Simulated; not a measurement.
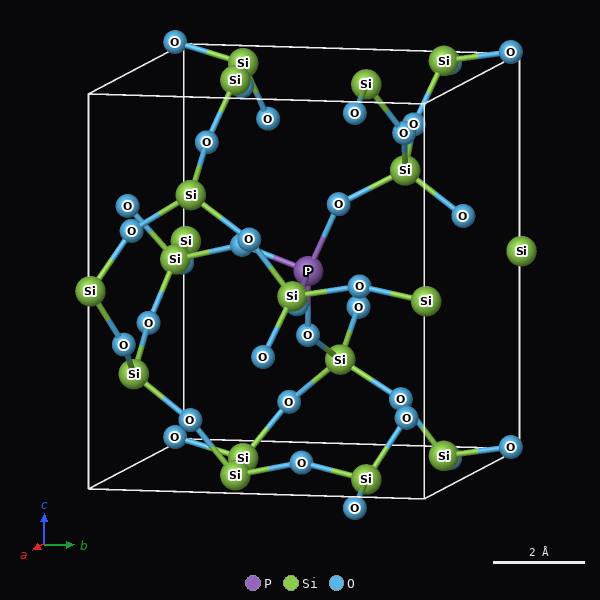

Structure drawing (ball-and-stick), viewed slightly off an axis. The lines enclose the supercell; boundary atoms appear with their images. The host is SiO2, in a cell of 36 sites, and the cell is neutral.

How does this supercell depart from the perfect host?

Phosphorus on a silicon site (a substitutional impurity). It is bonded to four O at about 1.6 to 1.7 Å.

Method: DFT PBE, scalar-relativistic, plane waves, PAW; E_cut = 420 eV, 2×2×2 k-mesh, Gaussian smearing of 0.01 eV, collinear spins.

Does the defect leave unpaired spin?

Yes, a net moment of 1.0 μB per cell in this solution.

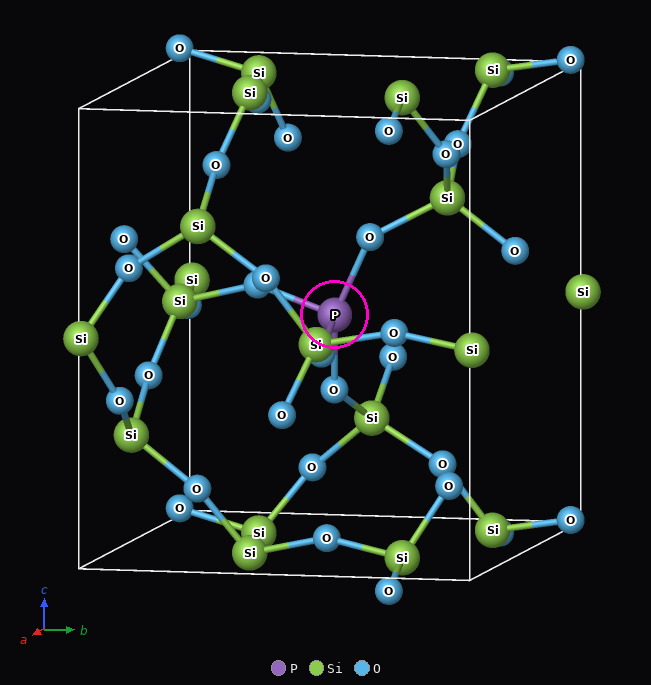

The same cell with a ring at the defect's site.

The atoms were relaxed in the host's cell with the program, DFT PBE, scalar-relativistic, plane waves, PAW.

The PBE relaxation behind this (36 atoms in its input) needed 8.6 min of wall time on 4 threads of Arm Neoverse V1, with a peak memory of 1.4 GiB. The machine was shared, so the time is rough. The program was a development build.
